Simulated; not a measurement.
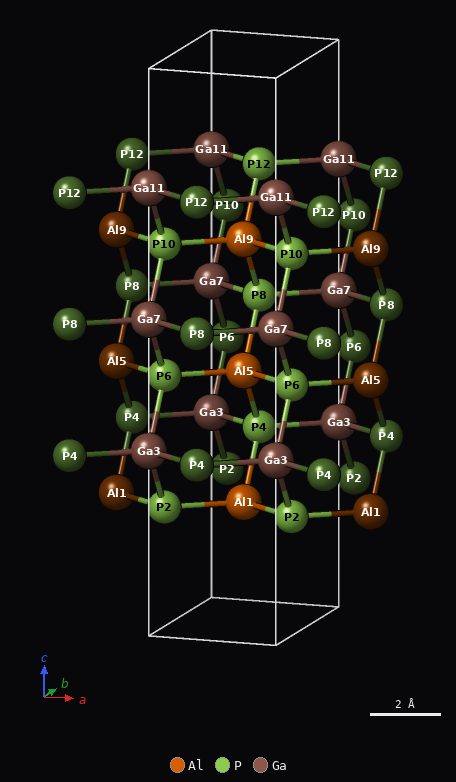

*The structure as given in the input (ball-and-stick view of the cell of the calculation, with the vacuum cut short, seen slightly off an axis; neighbours outside the cell are drawn fainter; atoms are numbered from 1 in the order of the input).*

## Run report: AlGaP₂, single-point calculation

The run: single-point calculation of AlGaP₂ (slab, 12 atoms in the cell). Method and program: DFT PBEsol, scalar-relativistic, plane waves, PAW.

The structure derives from a Materials Project entry. It belongs to a series of runs on one base structure; here: extra bands: 0.

Input file:
```yaml
crystal:
  lattice:
    - [3.8590823632, 0.0, 0.0]
    - [0.0, 5.4523479511, 0.0]
    - [0.0, 0.0, 24.647705908]
  atoms:
    - { symbol: Al, position: [0.5, 0.5, 0.3042879539] }
    - { symbol: P, position: [0.0, 0.2496783483, 0.3042879539] }
    - { symbol: Ga, position: [0.0, 0.0, 0.3825727724] }
    - { symbol: P, position: [0.5, 0.7503216517, 0.3825727724] }
    - { symbol: Al, position: [0.5, 0.5, 0.4608575908] }
    - { symbol: P, position: [0.0, 0.2496783483, 0.4608575908] }
    - { symbol: Ga, position: [0.0, 0.0, 0.5391424092] }
    - { symbol: P, position: [0.5, 0.7503216517, 0.5391424092] }
    - { symbol: Al, position: [0.5, 0.5, 0.6174272276] }
    - { symbol: P, position: [0.0, 0.2496783483, 0.6174272276] }
    - { symbol: Ga, position: [0.0, 0.0, 0.6957120461] }
    - { symbol: P, position: [0.5, 0.7503216517, 0.6957120461] }
basis:
  ecutwfc: 420
kpoints:
  mp_grid: { grid: [7, 5, 1] }
hamiltonian:
  xc: pbesol
scf:
  occupations: { method: gaussian, width: 0.05 }
  n_extra_bands: 0
output:
  forces: true
  stress: true
  eigenvalues: true
efield:
  axis: 3
  dipole_correction: true
  ramp_width: 0.04
```

Run as:
```bash
dft run input.yaml --threads 1 --pin off --max-ram 2560MiB --backend cpu --events-out ev --progress --plain --runs-dir out
```

What the program printed:
```
Error: inconsistent input (scf.n_extra_bands, scf.occupations.method): n_bands = 39 leaves no empty band above the 39 bands per channel that the deck's 78 electrons occupy, and the occupations search for the Fermi level (a smearing at a finite width, or tetrahedra): a level found among occupied bands alone can fill a metal as an insulator; raise scf.n_extra_bands until at least 40 bands are solved (omitted, it auto-derives to 51) (see scf.n_extra_bands in the input reference)
```

What the run reported:

| quantity | value |
| --- | --- |
| outcome | refused by the program |
| hardware | 1 thread of Intel Xeon @ 2.50GHz (Skylake/Cascade Lake), 189 GiB of memory available, shared host |

Diagnosis:

The program refused the input: “inconsistent input (scf.n_extra_bands, scf.occupations.method): n_bands = 39 leaves no empty band above the 39 bands per channel that the deck's 78 electrons occupy, and the occupations search for the Fermi level (a smearing at a finite width, or tetrahedra): a level found among occupied bands alone can fill a metal as an insulator …”

Timing: the PBEsol single point behind this (12 atoms in its input) lasted 0.64 s of wall time on one thread of Intel Xeon at 2.5 GHz (Skylake/Cascade Lake). The machine was shared, so the time is rough. The program was a development build.
